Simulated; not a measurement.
System: Ti₃AlC, space group Pm-3m (No. 221).

The given structure:
```xyz
5
Lattice="4.1699 0.0000 0.0000 0.0000 4.1699 0.0000 0.0000 0.0000 4.1699" Properties=species:S:1:pos:R:3 pbc="T T T"
Ti    2.0850    2.0850    0.0000
Ti    2.0850    0.0000    2.0850
Ti    0.0000    2.0850    2.0850
Al    0.0000    0.0000    0.0000
C     2.0850    2.0850    2.0850
```

How it was computed, with an electronic-structure code: volume and cell lengths of one structure relaxed by several density functionals; plane waves with PAW datasets, Γ-centred k mesh. All runs: no spin polarisation.

```tsv
setting	value
occupations	Gaussian
smearing width	0.1 eV
```

The space group named is that of the starting cell.

Predict the volume by functional. The cases: PBEsol; PBE+D3(BJ); PBE.

PBE+D3(BJ) gives 14.093 Å³/atom, PBEsol 14.197 Å³/atom and PBE 14.595 Å³/atom.

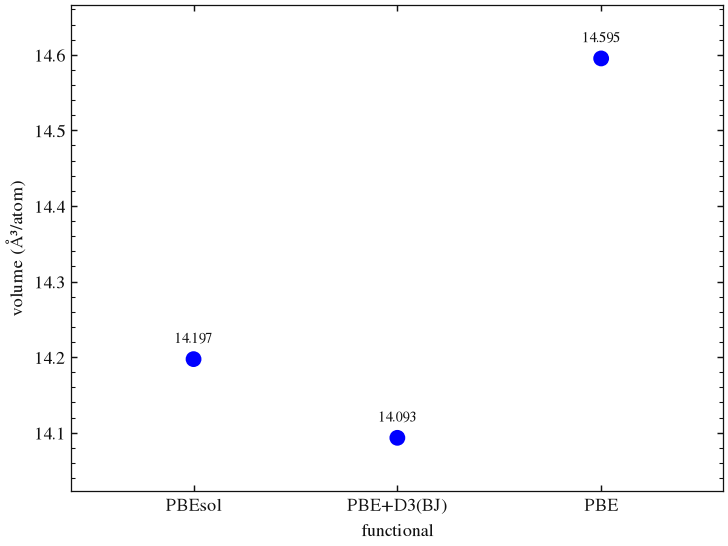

Time and hardware: 3 of the runs behind this (inputs of 5 atoms) took 11 to 13 s of wall time each, on 1 to 2 threads of Intel Xeon 6975P-C (Granite Rapids) or Intel Xeon Platinum 8259CL (Skylake/Cascade Lake). The hosts were shared with other jobs. The program was a development build.
